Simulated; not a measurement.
## Single-point calculation of WN₂

The run: single-point calculation of WN₂ (R-3m, 3 atoms in the cell). Method and program: DFT, LDA, all-electron PAW with datasets made for the crystal, scalar-relativistic.

The structure derives from an entry of the Crystallography Open Database. It belongs to a series of runs on one base structure; here: datasets made for the crystal in place of LAPW.

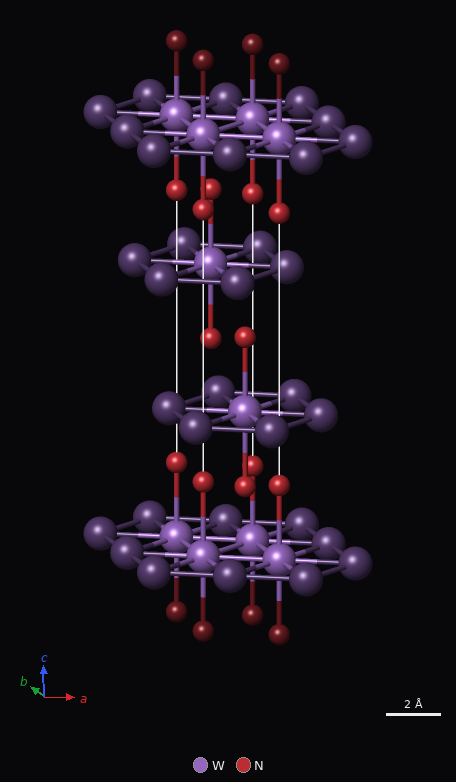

**Figure 1.** The structure (ball-and-stick view of the cell 3 times as large as that of the calculation, set on its symmetry axes, seen slightly off an axis; neighbours outside the cell are drawn fainter). An atom can appear more than once, as a periodic image.

### Input file
```yaml
crystal:
  lattice:
    - [1.4449992602, 0.8342707119, 5.46667]
    - [-1.4449992602, 0.8342707119, 5.46667]
    - [0.0, -1.6685414237, 5.46667]
  atoms:
    - { symbol: W, position: [0.0, 0.0, 0.0] }
    - { symbol: "N", position: [0.177, 0.177, 0.177] }
    - { symbol: "N", position: [0.823, 0.823, 0.823] }
kpoints:
  mp_grid: { grid: [16, 16, 16] }
  band_path:
    path:
      - [0.0, 0.0, 0.0]
      - [0.5, 0.5, 0.5]
      - [0.8178067099, 0.1821932901, 0.5]
      - [0.5, -0.1821932901, 0.1821932901]
      - [0.5, 0.0, 0.0]
      - [0.0, 0.0, 0.0]
      - [0.341096645, -0.341096645, 0.0]
      - [0.658903355, 0.0, 0.341096645]
      - [0.5, 0.0, 0.5]
    npoints: 8
scf:
  occupations: { method: fermi_dirac, width: 0.08 }
hamiltonian:
  xc: lda
  pseudopotentials: { kind: all_electron, datasets: crystal }
output:
  forces: true
  stress: true
  eigenvalues: true
  efg: { contact_densities: true }
```

Run on 1 thread of Arm Neoverse V2, 24 GiB of memory available, shared host.

Command:
```bash
dft run input.yaml --threads 1 --pin off --max-ram 4096MiB --backend cpu --events-out ev --progress --plain --runs-dir out
```

### The program's output
```
basis.fft_grid_basis auto: the FFT boxes are laid along the combinations [[1, 0, -1], [0, 1, -1], [0, 0, 1]] of the cell's own vectors, 2.890, 2.890 and 5.716 Å long. The dense box has 24×24×40 points. Along the cell's own vectors, as sized, it would have 40×40×40, 2.78 times as many. Of the 12 symmetry operations that the crystal satisfies within crystal.symmetry.tolerance (time reversal apart; of a slab, those that keep its plane) the dense box along the cell's own vectors carries 12, and the one as laid loses 8 of those. basis.fft_grid_basis: typed keeps the cell's own vectors: state it where this run's energies or levels are differenced outside the engine with another run's, or held beside a run that keeps those vectors.
hamiltonian.pseudopotentials.datasets: crystal makes datasets for this crystal and solves the spheres of its atoms anew in each pass: cutoff 460.0 eV, the density's 1840.0 eV; recipe 0940a56534af.33, for an error of 0.50 meV an atom under PBE, 1.5 meV for the cell; an energy difference from a run of another recipe may be off by several times the error for the cell, under r2SCAN by more, where some 0.1 meV an atom stays at smaller errors; N in spheres of 0.847 Å, 5 of its electrons in bands; W in spheres of 1.376 Å, 6 of its electrons in bands, 22 on its site; only band paths and densities of states list, in semicore columns, the levels of the semicore shells that are solved separately: 4f of W, 5s of W, 5p of W
W: output.efg is read without spin–orbit coupling, which moves field gradients at and beside such atoms by some per cent and up to a factor of two; PAW files take it under magnetization.noncollinear and magnetization.spin_orbit
Engine: dft, aarch64-unknown-linux-gnu
Pseudopotentials: kind: all_electron
Pseudopotential: W, paw, valence charge 28, recommended cutoff 460 eV (normal), crystal/all_electron/lda/scalar/gaussian/W, Koelling and Harmon's equation, gaussian nucleus
Pseudopotential: N, paw, valence charge 5, recommended cutoff 460 eV (normal), crystal/all_electron/lda/scalar/gaussian/N, Koelling and Harmon's equation, gaussian nucleus
Functional definition: SPW92
  exchange = slater_x
  correlation = pw_c
Error: memory limit exceeded: the `scf loop` phase needs 4.41 GiB against the run's memory maximum of 4.00 GiB; largest carriers: site augmentations 3.74 GiB, unmodelled-tail allowance 0.28 GiB, ion tables 0.26 GiB, wavefunctions 0.07 GiB, plane-wave basis 0.02 GiB; wavefunction blocks cannot be spilled: a run that solves its atoms' spheres anew in each pass reads every wavefunction block at once
with nothing else changed it takes a maximum of at least 4.42 GiB, with nothing to spare, and 4.86 GiB leaves up to a tenth: --max-ram 4.86GiB where that set the maximum, else more of the term that did, and with no share typed, where 4.86 GiB is over 0.88 of the host's memory or its container's limit, a share of 0.88 or more that holds the maximum too (--max-ram-frac F), where one does; The budget is ten elevenths of this run's memory maximum, which was set by `override`, `--max-ram`. Only more of that lifts it, as far as the next of its terms, where there is one: `probe`, the memory found free on the host or within its container's limit (plus what this process already holds); `hard-limit-fraction`, `--max-ram-frac`'s share of the host's memory or its container's limit, at most the whole. Or run on fewer --threads (every phase holds memory for each worker), or reduce the deck (k-points, bands, cutoff, basis.xc_grid; a resume cannot: its deck is fixed); --dry-run prints the memory plan (there is none under scf.eigensolver.kind: dense, nor of a phonons: deck that is refused for the q-mesh of its integrals; under relax.cell it leaves out what runs after the relaxation; the manual's page Python interface lists what else it leaves out, under The engine at run.memory_plan())
```

### Outcome

| quantity | value |
| --- | --- |
| outcome | refused by the program |
| space group (tolerance 0.01 Å) | R-3m (166) |

### Diagnosis

The program refused the input: “memory limit exceeded: the `scf loop` phase needs 4.41 GiB against the run's memory maximum of 4.00 GiB; largest carriers: site augmentations 3.74 GiB, unmodelled-tail allowance 0.28 GiB, ion tables 0.26 GiB, wavefunctions 0.07 GiB, plane-wave basis 0.02 GiB …”

Timing: the run behind this (3 atoms in its input) lasted 1.8 s of wall time on one thread of Arm Neoverse V2. The machine was shared, and the program was a development build.
